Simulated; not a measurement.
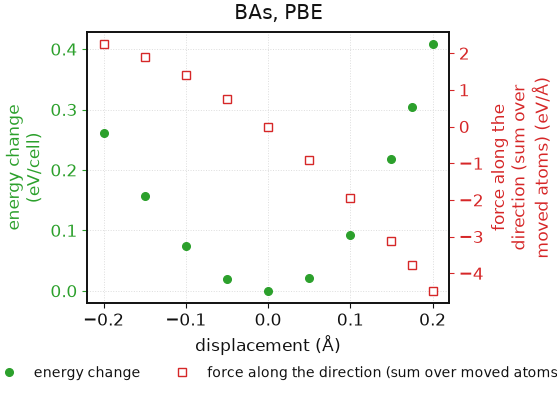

The picture above shows the energy change and force along the direction (sum over moved atoms) against displacement for BAs, space group F-43m (No. 216).

The given structure:
```xyz
2
Lattice="0.0000 2.3885 2.3885 2.3885 0.0000 2.3885 2.3885 2.3885 0.0000" Properties=species:S:1:pos:R:3 pbc="T T T"
B     0.0000    0.0000    0.0000
As    3.5827    3.5827    3.5827
```

How it was computed, with an electronic-structure code: all atoms of one element of a crystal moved along a line, all else fixed, by plane-wave density functional theory with PAW datasets, free energies less that of the undisturbed cell; scalar-relativistic. Level: PBE, no spin polarisation.

```
       setting                                             value
   wave cutoff                                            420 eV
        k mesh                                          12×12×12
   occupations                                          Gaussian
smearing width                                           0.05 eV
       k shift                            (0, 0, 0) (mesh steps)
         start                                          as given
 moved element                                                As
     direction  (0.5774, 0.5774, 0.5774) (Cartesian unit vector)
```

**Does the undistorted structure sit at the bottom of the curve?**

Yes: the energy rises on both sides of the starting structure, which is therefore a minimum along this path.

**What does the force along the direction (sum over moved atoms) do across the range?**

It falls from 2.24 eV/Å at displacement −0.200 Å to −4.48 eV/Å at 0.200 Å, and changes sign near 0.000 Å.

**What does the calculation give for the harmonic force constant k (E = k x²/2 near the start)?**

16.6 eV/Å².

Keep in mind: gap closes along the scan on a mesh chosen for the insulator; reference crystal is not relaxed.

Timing: 10 of the runs behind this (PBE single point; inputs of 2 atoms) took 4.1 to 13 s of wall time each (median 9.3 s), on one thread of AMD EPYC (Zen 3). Launch command: `dft run input.yaml --threads 1 --pin off --max-ram 2560MiB --backend cpu --events-out ev --progress --plain --runs-dir out`. The hosts were shared, so the times are rough. The program was a development build.
